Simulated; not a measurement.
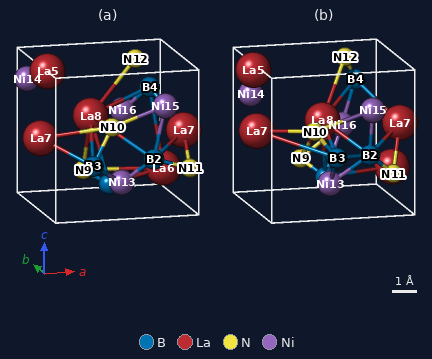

The structure of an amorphous cell of composition LaNiBN (coarse preliminary run) before (left) and after (right) a relaxation, at one scale.

A ball-and-stick model of the cell of the calculation, seen slightly off an axis.

These are results of DFT PBE, scalar-relativistic, plane waves, PAW, not measurements. Settings: plane-wave cutoff 420 eV; k-point mesh 1 × 1 × 1; occupations gaussian; smearing width 0.1 eV; no spin polarisation; atoms relaxed in a fixed cell; force threshold 0.3 eV/Å; at most 10 steps.

> What changed between the two?

The relaxation stopped without meeting its thresholds, so the last structure isn't shown to be converged. It used up its limit of 10 steps. The energy falls by 1059 meV per atom in 9 geometry steps. Largest force component: 6.4 eV/Å at the start, 3.2 eV/Å at the end. A B atom moves most: 1.29 Å roughly along [2 −1 1]. Largest moves by element: B 1.29 Å, La 1.21 Å, N 1.11 Å, Ni 0.72 Å. The lattice vectors keep their values. Near-neighbour distances that change, for instance: B–N 2.073 → 3.798 Å, B–La 3.182 → 4.694 Å, La–Ni 4.102 → 2.753 Å, B–La 3.664 → 4.882 Å. New near contacts form, among them: B–N (2.06 → 1.53 Å), B–N (2.30 → 1.42 Å), B–Ni (3.23 → 2.08 Å), B–Ni (3.36 → 2.32 Å). Near contacts open, among them: B–La (3.18 → 4.69 Å), N–Ni (2.37 → 3.40 Å). Bond angles that change, for instance: B–N–La 60.1° → 118.2°, N–La–N 74.3° → 128.3°, B–La–N 100.2° → 149.5°.

Limits of the set-up: the periodic images lie only 6.2 Å apart, so the values are limited by the cell's size; an element that often carries a moment was run without spin polarisation.

Run time: the PBE relaxation behind this (16 atoms in its input) lasted 8.4 s of wall time on 8 threads of Arm Neoverse V2, with a peak memory of 0.46 GiB. The command was `dft run input.yaml --threads 8 --pin off --max-ram 14336MiB --backend cpu --events-out ev --progress --plain --runs-dir out`. The host was shared with other jobs. The program was a development build.
